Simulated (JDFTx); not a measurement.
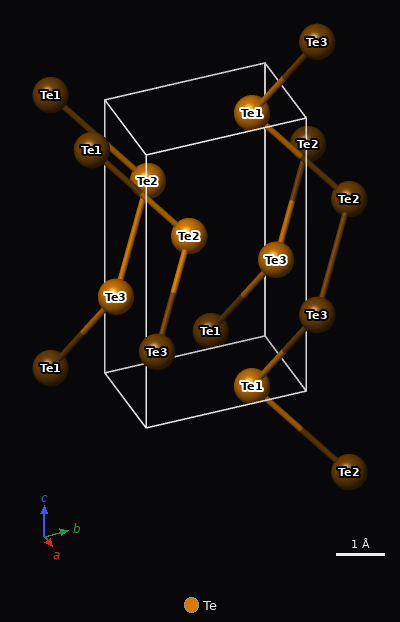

Fig. 1: The structure as given in the input (ball-and-stick view of the cell of the calculation, seen slightly off an axis; neighbours outside the cell are drawn fainter; atoms are numbered from 1 in the order of the input).

Run report: Te, geometry relaxation (part 1 of 3)

System: Te (P3₁21, 3 atoms in the cell).
Method: Kohn-Sham DFT of a periodic cell, PBEsol, PseudoDojo-SR-PBEsol-0.4.1-standard, no spin polarisation (JDFTx 1.7.0 (patched build)).

The structure derives from an entry of the Crystallography Open Database.

## The input
```
include Te.lattice
coords-type Lattice
include Te.ionpos

ion-species pseudo/Te.upf
elec-cutoff 40 320
elec-ex-corr gga-PBEsol
kpoint-folding 5 5 3
elec-smearing Fermi 0.0018374661
elec-n-bands 32
electronic-SCF nIterations 100 energyDiffThreshold 1e-09
electronic-minimize nIterations 30 energyDiffThreshold 1e-7
forces-output-coords Cartesian
lattice-minimize nIterations 40 energyDiffThreshold 1e-6

dump-name run.$VAR
dump End Ecomponents EigStats BandEigs Kpoints Forces Stress ElecDensity Dtot KEdensity
```

## File Te.lattice
```
lattice \
    8.4168401591    -4.2084200795     0.0000000000 \
    0.0000000000     7.2891973974     0.0000000000 \
    0.0000000000     0.0000000000    11.1947375623
```

## File Te.ionpos
```
ion Te     0.7310000000     0.7310000000     0.0000000000 1
ion Te     0.0000000000     0.2690000000     0.6666666667 1
ion Te     0.2690000000     0.0000000000     0.3333333333 1
```

Command:
```bash
jdftx -c 2 -i Te.in -o Te.out
```

## Output
```
*************** JDFTx 1.7.0 (patched build) ***************

Input parsed successfully to the following command list (including defaults):
[... the input with its defaults ...]

---------- Setting up symmetries ----------

Found 24 point-group symmetries of the bravais lattice
Found 6 space-group symmetries with basis
Applied RMS atom displacement 3.04682e-10 bohrs to make symmetries exact.

---------- Initializing the Grid ----------
R =
[      8.41684     -4.20842            0  ]
[            0       7.2892            0  ]
[            0            0      11.1947  ]
unit cell volume = 686.82
G =
[   0.746502   0.430993         -0  ]
[          0   0.861986          0  ]
[          0         -0   0.561262  ]
Minimum fftbox size, Smin = [  68  68  92  ]
Chosen fftbox size, S = [  70  70  96  ]

---------- Initializing tighter grid for wavefunction operations ----------
R =
[      8.41684     -4.20842            0  ]
[            0       7.2892            0  ]
[            0            0      11.1947  ]
unit cell volume = 686.82
G =
[   0.746502   0.430993         -0  ]
[          0   0.861986          0  ]
[          0         -0   0.561262  ]
Minimum fftbox size, Smin = [  48  48  64  ]
Chosen fftbox size, S = [  48  48  64  ]

---------- Exchange Correlation functional ----------
Initalized PBEsol GGA exchange.
Initalized PBEsol GGA correlation.

---------- Setting up pseudopotentials ----------
Width of ionic core gaussian charges (only for fluid interactions / plotting) set to 0

Reading pseudopotential file 'pseudo/Te.upf':
  'Te' pseudopotential, 'PBESOL' functional
  Generated using ONCVPSP code by D. R. Hamann
  16 valence electrons, 3 orbitals, 6 projectors, 1001 radial grid points, with lMax = 2
    4D    l: 2   occupation: 10.0   eigenvalue: -1.528329
    5S    l: 0   occupation:  2.0   eigenvalue: -0.556831
    5P    l: 1   occupation:  4.0   eigenvalue: -0.219319
  Core radius for overlap checks: 2.04 bohrs.

Initialized 1 species with 3 total atoms.

Folded 1 k-points by 5x5x3 to 75 k-points.

---------- Setting up k-points, bands, fillings ----------
Adding inversion symmetry to k-mesh for non-inversion-symmetric unit cell.
Reduced to 12 k-points under symmetry.
Computing the number of bands and number of electrons
Calculating initial fillings.
nElectrons:  48.000000   nBands: 32   nStates: 12

----- Setting up reduced wavefunction bases (one per k-point) -----
average nbasis = 8297.907 , ideal nbasis = 8299.018

---------- Setting up ewald sum ----------
Optimum gaussian width for ewald sums = 2.930921 bohr.
Real space sum over 1089 unit cells with max indices [  5  5  4  ]
Reciprocal space sum over 2535 terms with max indices [  6  6  7  ]

---------- Allocating electronic variables ----------
Initializing wave functions:  linear combination of atomic orbitals
Note: number of bands (32) exceeds available atomic orbitals (27)
Te pseudo-atom occupations:   s ( 2 )  p ( 4 )  d ( 10 )
	FillingsUpdate:  mu: +0.343218167  nElectrons: 48.000000
LCAOMinimize: Iter:   0  F: -279.9612036659121941  |grad|_K:  7.822e-04  alpha:  1.000e+00
	FillingsUpdate:  mu: +0.343675920  nElectrons: 48.000000
LCAOMinimize: Iter:   1  F: -279.9639275895116270  |grad|_K:  5.956e-05  alpha:  7.152e-01  linmin:  1.589e-02  cgtest: -9.481e-02
	FillingsUpdate:  mu: +0.343622563  nElectrons: 48.000000
LCAOMinimize: Iter:   2  F: -279.9639464768973767  |grad|_K:  7.046e-06  alpha:  8.749e-01  linmin:  9.929e-03  cgtest:  1.367e-01
LCAOMinimize: Encountered beta<0, resetting CG.
	FillingsUpdate:  mu: +0.343616818  nElectrons: 48.000000
LCAOMinimize: Iter:   3  F: -279.9639466915983803  |grad|_K:  4.071e-07  alpha:  7.038e-01  linmin: -2.738e-04  cgtest:  1.213e-03
	FillingsUpdate:  mu: +0.343616878  nElectrons: 48.000000
LCAOMinimize: Iter:   4  F: -279.9639466924732574  |grad|_K:  2.026e-08  alpha:  8.599e-01  linmin:  1.317e-03  cgtest: -7.979e-03
LCAOMinimize: Converged (|Delta F|<1.000000e-06 for 2 iters).

--------- Lattice Minimization ---------

-------- Electronic minimization -----------
Will mix electronic density at each iteration.
	FillingsUpdate:  mu: +0.343616878  nElectrons: 48.000000
	FillingsUpdate:  mu: +0.332416367  nElectrons: 48.000000
SCF: Cycle:  0   F: -280.034226339594682   dF: -7.028e-02   |Residual|: 7.084e-02   |deigs|: 9.770e-02
	FillingsUpdate:  mu: +0.331525384  nElectrons: 48.000000
SCF: Cycle:  1   F: -280.041628748770961   dF: -7.402e-03   |Residual|: 3.173e-02   |deigs|: 5.855e-03
	FillingsUpdate:  mu: +0.331018225  nElectrons: 48.000000
SCF: Cycle:  2   F: -280.042739760157019   dF: -1.111e-03   |Residual|: 9.539e-03   |deigs|: 2.421e-03
	FillingsUpdate:  mu: +0.330941586  nElectrons: 48.000000
SCF: Cycle:  3   F: -280.042768176665390   dF: -2.842e-05   |Residual|: 2.084e-03   |deigs|: 3.400e-04
	FillingsUpdate:  mu: +0.330953798  nElectrons: 48.000000
SCF: Cycle:  4   F: -280.042770670339735   dF: -2.494e-06   |Residual|: 1.027e-03   |deigs|: 5.728e-05
	FillingsUpdate:  mu: +0.330975376  nElectrons: 48.000000
SCF: Cycle:  5   F: -280.042772486584056   dF: -1.816e-06   |Residual|: 1.329e-04   |deigs|: 8.487e-05
	FillingsUpdate:  mu: +0.330980796  nElectrons: 48.000000
SCF: Cycle:  6   F: -280.042772677722724   dF: -1.911e-07   |Residual|: 8.601e-05   |deigs|: 1.998e-05
	FillingsUpdate:  mu: +0.330983846  nElectrons: 48.000000
SCF: Cycle:  7   F: -280.042772758193109   dF: -8.047e-08   |Residual|: 3.945e-05   |deigs|: 3.179e-05
	FillingsUpdate:  mu: +0.330983926  nElectrons: 48.000000
SCF: Cycle:  8   F: -280.042772781394035   dF: -2.320e-08   |Residual|: 1.211e-05   |deigs|: 1.549e-05
	FillingsUpdate:  mu: +0.330984526  nElectrons: 48.000000
SCF: Cycle:  9   F: -280.042772792505275   dF: -1.111e-08   |Residual|: 4.050e-06   |deigs|: 2.629e-05
	FillingsUpdate:  mu: +0.330984397  nElectrons: 48.000000
SCF: Cycle: 10   F: -280.042772795217218   dF: -2.712e-09   |Residual|: 4.982e-06   |deigs|: 1.242e-05
	FillingsUpdate:  mu: +0.330984387  nElectrons: 48.000000
SCF: Cycle: 11   F: -280.042772796582540   dF: -1.365e-09   |Residual|: 2.246e-06   |deigs|: 1.228e-05
	FillingsUpdate:  mu: +0.330984360  nElectrons: 48.000000
SCF: Cycle: 12   F: -280.042772796964016   dF: -3.815e-10   |Residual|: 1.083e-06   |deigs|: 6.077e-06
	FillingsUpdate:  mu: +0.330984356  nElectrons: 48.000000
SCF: Cycle: 13   F: -280.042772797170983   dF: -2.070e-10   |Residual|: 7.948e-07   |deigs|: 1.176e-05
SCF: Converged (|Delta E|<1.000000e-09 for 2 iters).

Setting wave functions to eigenvectors of Hamiltonian
# Lattice vectors:
R =
[      8.41684     -4.20842            0  ]
[            0       7.2892            0  ]
[            0            0      11.1947  ]
unit cell volume = 686.82

# Strain tensor in Cartesian coordinates:
[            0            0            0  ]
[            0            0            0  ]
[            0            0            0  ]

# Stress tensor in Cartesian coordinates [Eh/a0^3]:
[  2.90859e-05            0            0  ]
[            0  2.90859e-05            0  ]
[            0            0  2.21076e-05  ]

# Ionic positions in lattice coordinates:
ion Te   0.731000000000000   0.731000000000000   0.000000000000000 1
ion Te   0.000000000000000   0.269000000000000   0.666666666666667 1
ion Te   0.269000000000000   0.000000000000000   0.333333333333333 1

# Forces in Cartesian coordinates:
force Te  -0.001615919674571  -0.002798854977286   0.000000000000000 1
force Te  -0.001615919674571   0.002798854977308   0.000000000000000 1
force Te   0.003231839349142  -0.000000000000022   0.000000000000000 1

# Energy components:
   Eewald =     -176.4075553419812366
       EH =       80.4616279237179555
     Eloc =     -226.7753868805141053
      Enl =      -88.9089255035751620
      Exc =      -73.1053154093886945
 Exc_core =       33.9931252592282505
       KE =      170.6996580695272030
-------------------------------------
     Etot =     -280.0427718829857895
       TS =        0.0000009141851713
-------------------------------------
        F =     -280.0427727971709828

LatticeMinimize: Iter:   0  F: -280.042772797170983  |grad|_K:  6.675e-03

#--- Lowdin population analysis ---
# oxidation-state Te +0.047 +0.047 +0.047

-------- Electronic minimization -----------
Will mix electronic density at each iteration.
	FillingsUpdate:  mu: +0.330984356  nElectrons: 48.000000
	FillingsUpdate:  mu: +0.331355577  nElectrons: 48.000000
SCF: Cycle:  0   F: -280.042815882007801   dF: -5.755e-06   |Residual|: 4.251e-04   |deigs|: 9.147e-06
	FillingsUpdate:  mu: +0.331346540  nElectrons: 48.000000
SCF: Cycle:  1   F: -280.042816620933081   dF: -7.389e-07   |Residual|: 1.783e-04   |deigs|: 1.715e-05
	FillingsUpdate:  mu: +0.331341974  nElectrons: 48.000000
SCF: Cycle:  2   F: -280.042816715568904   dF: -9.464e-08   |Residual|: 7.737e-05   |deigs|: 6.897e-06
	FillingsUpdate:  mu: +0.331338948  nElectrons: 48.000000
SCF: Cycle:  3   F: -280.042816726401270   dF: -1.083e-08   |Residual|: 1.569e-05   |deigs|: 4.590e-06
	FillingsUpdate:  mu: +0.331339040  nElectrons: 48.000000
SCF: Cycle:  4   F: -280.042816728274772   dF: -1.874e-09   |Residual|: 9.314e-06   |deigs|: 1.530e-06
	FillingsUpdate:  mu: +0.331338657  nElectrons: 48.000000
SCF: Cycle:  5   F: -280.042816728812397   dF: -5.376e-10   |Residual|: 1.388e-06   |deigs|: 2.471e-06
	FillingsUpdate:  mu: +0.331338624  nElectrons: 48.000000
SCF: Cycle:  6   F: -280.042816728981961   dF: -1.696e-10   |Residual|: 5.874e-07   |deigs|: 1.879e-06
SCF: Converged (|Delta E|<1.000000e-09 for 2 iters).

Setting wave functions to eigenvectors of Hamiltonian
LatticeMinimize: 	Wolfe criterion not satisfied: alpha: 1  (E-E0)/|gdotd0|: -0.986144  gdotd/gdotd0: 0.972982 (taking cubic step)

-------- Electronic minimization -----------
Will mix electronic density at each iteration.
	FillingsUpdate:  mu: +0.331338624  nElectrons: 48.000000
	FillingsUpdate:  mu: +0.332083609  nElectrons: 48.000000
SCF: Cycle:  0   F: -280.042899227016903   dF: -2.455e-05   |Residual|: 8.177e-04   |deigs|: 2.044e-05
	FillingsUpdate:  mu: +0.332068389  nElectrons: 48.000000
SCF: Cycle:  1   F: -280.042900834712782   dF: -1.608e-06   |Residual|: 3.770e-04   |deigs|: 2.719e-05
	FillingsUpdate:  mu: +0.332056289  nElectrons: 48.000000
SCF: Cycle:  2   F: -280.042901118155896   dF: -2.834e-07   |Residual|: 1.499e-04   |deigs|: 1.884e-05
	FillingsUpdate:  mu: +0.332051739  nElectrons: 48.000000
SCF: Cycle:  3   F: -280.042901136467037   dF: -1.831e-08   |Residual|: 4.192e-05   |deigs|: 6.135e-06
	FillingsUpdate:  mu: +0.332050709  nElectrons: 48.000000
SCF: Cycle:  4   F: -280.042901140449715   dF: -3.983e-09   |Residual|: 1.981e-05   |deigs|: 2.465e-06
	FillingsUpdate:  mu: +0.332050125  nElectrons: 48.000000
SCF: Cycle:  5   F: -280.042901141563334   dF: -1.114e-09   |Residual|: 2.625e-06   |deigs|: 2.089e-06
	FillingsUpdate:  mu: +0.332050046  nElectrons: 48.000000
SCF: Cycle:  6   F: -280.042901141838513   dF: -2.752e-10   |Residual|: 1.351e-06   |deigs|: 1.045e-06
	FillingsUpdate:  mu: +0.332050060  nElectrons: 48.000000
SCF: Cycle:  7   F: -280.042901141932589   dF: -9.408e-11   |Residual|: 9.307e-07   |deigs|: 1.509e-06
SCF: Converged (|Delta E|<1.000000e-09 for 2 iters).

Setting wave functions to eigenvectors of Hamiltonian
LatticeMinimize: 	Wolfe criterion not satisfied: alpha: 3  (E-E0)/|gdotd0|: -2.88097  gdotd/gdotd0: 0.923671 (taking cubic step)

-------- Electronic minimization -----------
Will mix electronic density at each iteration.
	FillingsUpdate:  mu: +0.332050060  nElectrons: 48.000000
	FillingsUpdate:  mu: +0.333551111  nElectrons: 48.000000
SCF: Cycle:  0   F: -280.043049606330669   dF: -9.901e-05   |Residual|: 1.634e-03   |deigs|: 7.537e-05
	FillingsUpdate:  mu: +0.333521595  nElectrons: 48.000000
SCF: Cycle:  1   F: -280.043055488347875   dF: -5.882e-06   |Residual|: 7.572e-04   |deigs|: 5.188e-05
	FillingsUpdate:  mu: +0.333497034  nElectrons: 48.000000
SCF: Cycle:  2   F: -280.043056612825296   dF: -1.124e-06   |Residual|: 2.966e-04   |deigs|: 3.856e-05
	FillingsUpdate:  mu: +0.333488648  nElectrons: 48.000000
SCF: Cycle:  3   F: -280.043056679883705   dF: -6.706e-08   |Residual|: 8.733e-05   |deigs|: 1.112e-05
	FillingsUpdate:  mu: +0.333486093  nElectrons: 48.000000
SCF: Cycle:  4   F: -280.043056697831048   dF: -1.795e-08   |Residual|: 4.130e-05   |deigs|: 4.654e-06
	FillingsUpdate:  mu: +0.333485169  nElectrons: 48.000000
SCF: Cycle:  5   F: -280.043056702033425   dF: -4.202e-09   |Residual|: 7.847e-06   |deigs|: 2.030e-06
	FillingsUpdate:  mu: +0.333484952  nElectrons: 48.000000
SCF: Cycle:  6   F: -280.043056703161369   dF: -1.128e-09   |Residual|: 2.680e-06   |deigs|: 7.219e-07
	FillingsUpdate:  mu: +0.333484972  nElectrons: 48.000000
SCF: Cycle:  7   F: -280.043056703507716   dF: -3.463e-10   |Residual|: 2.131e-06   |deigs|: 6.207e-07
	FillingsUpdate:  mu: +0.333484907  nElectrons: 48.000000
SCF: Cycle:  8   F: -280.043056703664206   dF: -1.565e-10   |Residual|: 4.161e-07   |deigs|: 1.020e-06
SCF: Converged (|Delta E|<1.000000e-09 for 2 iters).

Setting wave functions to eigenvectors of Hamiltonian
# Lattice vectors:
R =
[      8.40173     -4.20086            0  ]
[ -1.03607e-13      7.27611            0  ]
[            0            0      11.1795  ]
unit cell volume = 683.422

# Strain tensor in Cartesian coordinates:
[  -0.00179544 -1.23805e-14            0  ]
[ -1.23094e-14  -0.00179544            0  ]
[            0            0  -0.00136485  ]

# Stress tensor in Cartesian coordinates [Eh/a0^3]:
[  3.13302e-05            0            0  ]
[            0  3.13302e-05            0  ]
[            0            0  2.36352e-05  ]

# Ionic positions in lattice coordinates:
ion Te   0.728310808743307   0.728310808743307   0.000000000000000 1
ion Te  -0.000000000000020   0.271689191256715   0.666666666666667 1
ion Te   0.271689191256713  -0.000000000000021   0.333333333333333 1

# Forces in Cartesian coordinates:
force Te  -0.001159983000201  -0.002009149492249   0.000000000000000 1
force Te  -0.001159983000201   0.002009149492265  -0.000000000000000 1
force Te   0.002319966000402  -0.000000000000016  -0.000000000000000 1

# Energy components:
   Eewald =     -176.8595515817670503
       EH =       80.1334738779320617
     Eloc =     -225.9943469867910437
      Enl =      -88.9110599292624784
      Exc =      -73.1058934744044819
 Exc_core =       33.9931250405465590
       KE =      170.7011976904067296
-------------------------------------
     Etot =     -280.0430553633397039
       TS =        0.0000013403245252
-------------------------------------
        F =     -280.0430567036642060

LatticeMinimize: Iter:   1  F: -280.043056703664206  |grad|_K:  5.593e-03  alpha:  7.000e+00  linmin: -1.889e-01

#--- Lowdin population analysis ---
# oxidation-state Te +0.047 +0.047 +0.047
```
